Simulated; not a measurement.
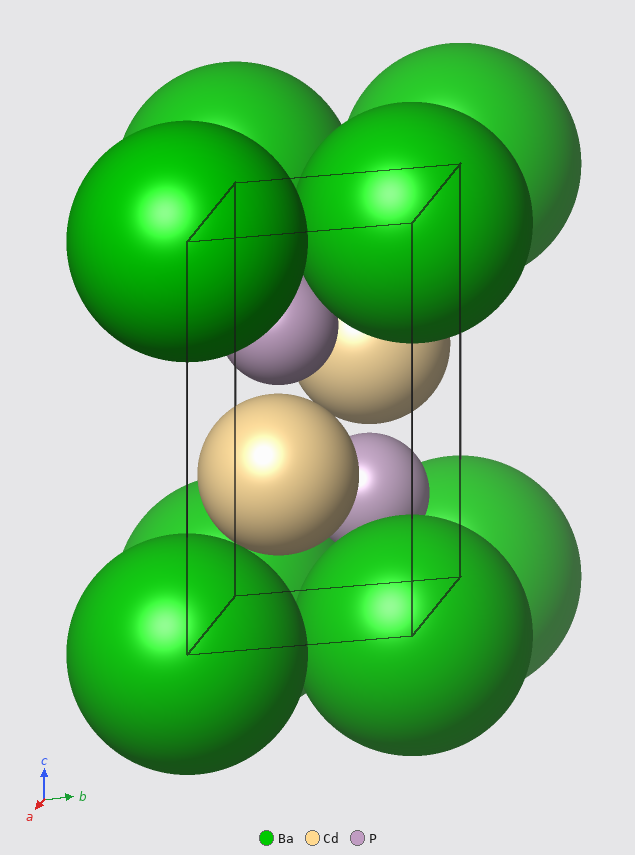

View slightly off an axis, drawn as a space-filling model. The wireframe shows the conventional unit cell.

BaCd2P2, CaAl₂Si₂ type, space group P-3m1 (No. 164), a = 4.215 Å, b = 4.215 Å, c = 7.597 Å, α = 90.00°, β = 90.00°, γ = 120.00°. Its origin is a structure listed in the Materials Project. The cell was then strained or its atoms displaced on purpose. It went into a calculation with the program.

This one geometry was computed with an electronic-structure code (DFT, plane waves, PAW) at three levels of theory: HSE06, PBE and r2SCAN. It was relaxed with r2SCAN and then strained.

How does the band gap change with the level of theory?

PBE: a gap of 0.76 eV, indirect; r2SCAN: a gap of 1.02 eV, indirect; HSE06: a gap of 1.33 eV, indirect.

Collect the results in a table.

| level | cutoff (eV) | k-mesh of the run's cell | gap (eV) | pressure (GPa) |
| --- | --- | --- | --- | --- |
| HSE06 | 420 | 6×6×2 | 1.33 | 6.7 |
| PBE | 420 | 6×6×4 | 0.76 | 7.4 |
| r2SCAN | 500 | 6×6×4 | 1.02 | 6.9 |

Gaps are taken on the k-mesh, the band path or extra points of each run.

Wall-clock times with 5 atoms in the input: PBE single point, 2.5 s; r2SCAN single point, 5.4 s; HSE06 single point, 76 s. They ran on 4 threads of Arm Neoverse V1. Each time covers all that its run computed. The hosts were shared, so the times are rough. The program was a development build.
